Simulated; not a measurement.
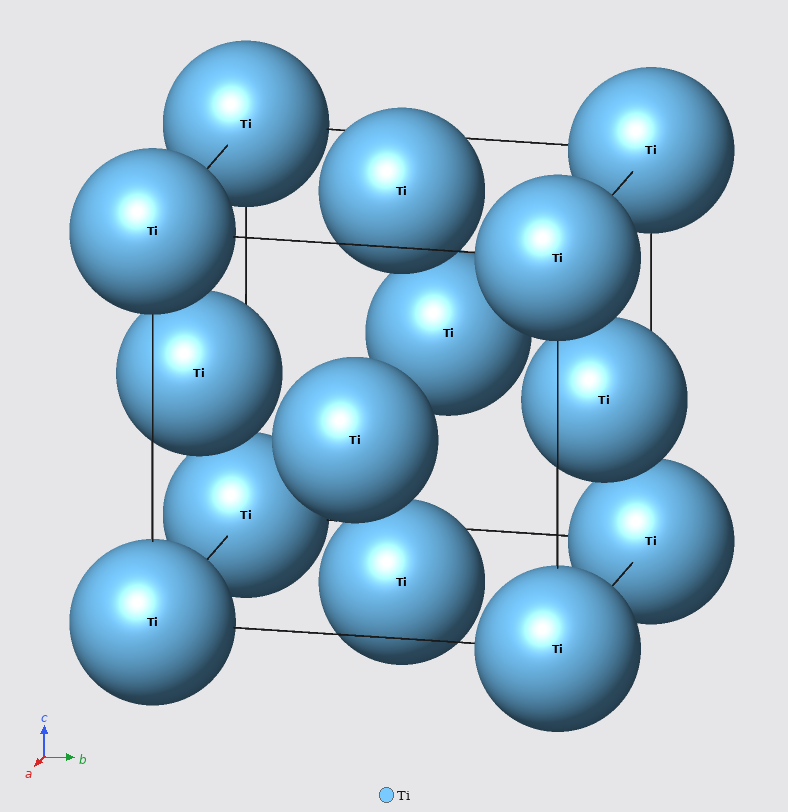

Crystal structure, spheres-only style, seen slightly off an axis. The parallelepiped is the drawn cell (a repeat of the simulation cell).

Unit-cell dimensions: a = 4.160 Å, b = 4.160 Å, c = 4.040 Å, α = 90.00°, β = 90.00°, γ = 89.05°.

Question: How many atoms does the box hold, once sharing is allowed for?

Answer: 4 (titanium), counting shared atoms by their share.

Question: If the small displacements are ignored, what structure is it?

Answer: Strictly the space group is Immm (No. 71, within 0.01 Å). It is a distorted form of a face-centred cubic structure, space group Fm-3m (No. 225) within 0.25 Å: face-centred cubic (Cu type).

Starting structure: a structure based on an entry of the Crystallography Open Database. It was relaxed with the program, DFT PBE, scalar-relativistic, plane waves, PAW under a constraint or pressure on the cell, so some stress remains.

Cost: the PBE cell relaxation behind this (2 atoms in its input) took 92 s of wall time on one thread (processor not recorded). The program was a development build.
